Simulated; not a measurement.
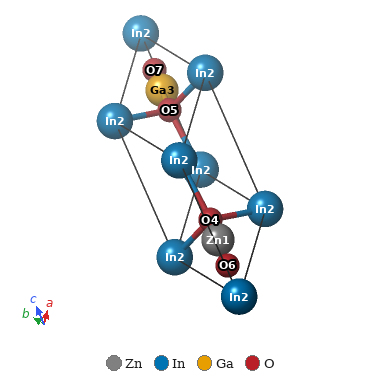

The system is ZnInGaO4 (R3m, No. 160; 7 atoms in the cell); the picture shows the reference structure. The energy is mapped over two homogeneous strains. The first coordinate is: normal strain along x; the second: normal strain along y. Nothing is relaxed (fractional coordinates fixed). The grid has 5 × 5 points. Points are written as (first, second). Energies: meV/atom, counted from the lowest grid point. The band gap closes in part of the range. All numbers below come from DFT PBEsol, scalar-relativistic, plane waves, PAW. Settings: cutoff 520 eV, k-mesh 9×9×9, gaussian smearing 0.05 eV, no spin polarisation.

Its coordinates:

```xyz
7
Lattice="1.6576 0.9570 8.5838 -1.6576 0.9570 8.5838 0.0000 -1.9140 8.5838" Properties=species:S:1:pos:R:3 pbc="T T T"
Zn    0.0000    0.0000    5.6314
In    0.0000    0.0000    0.0758
Ga    0.0000    0.0000   20.2696
O     0.0000    0.0000    7.5995
O     0.0000    0.0000   18.3155
O     0.0000    0.0000    3.1202
O     0.0000    0.0000   22.2418
```

Range: normal strain along x from −15.0 to 15.0 %; normal strain along y from −15.0 to 15.0 %.

What landscape does the calculation give?

Answer. The lowest grid point is at (0.0 %, 0.0 %). No other kind of well shows on this grid. The highest grid point, (−15.0 %, −15.0 %), lies 1158 meV/atom above the lowest. Round the minimum the valley is somewhat tilted: raising normal strain along x shifts the best value of normal strain along y downwards (coupling k₁₂/√(k₁₁k₂₂) about 0.4).

| normal strain along y ↓, normal strain along x → | −15.0 | −7.5 | 0.0 | 7.5 | 15.0 |
| --- | --- | --- | --- | --- | --- |
| 15.0 | 323 | 163 | 171 | 274 | 425 |
| 7.5 | 300 | 79 | 52 | 134 | 274 |
| 0.0 | 376 | 76 | 0 | 52 | 171 |
| −7.5 | 622 | 221 | 78 | 84 | 172 |
| −15.0 | 1158 | 624 | 390 | 331 | 370 |

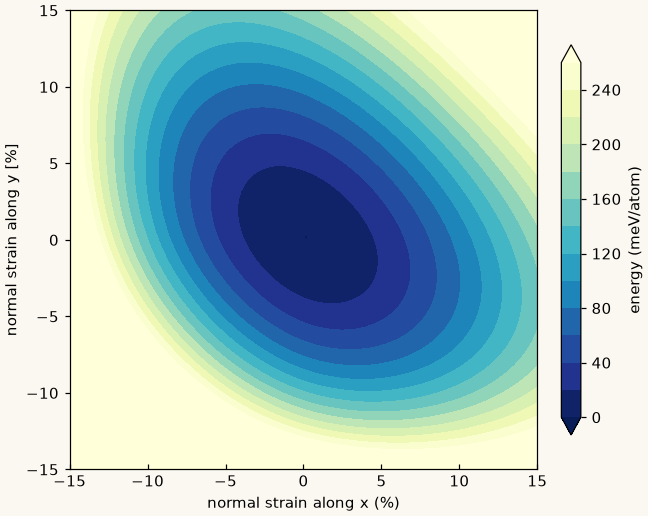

The picture shows filled contours, one colour for all values above the top of the scale. Between grid points the surface is interpolated.

The whole map (25 points run) took 37 min on 2 threads of Arm Neoverse N1 (shared host).

PAW datasets: the set soft_1.
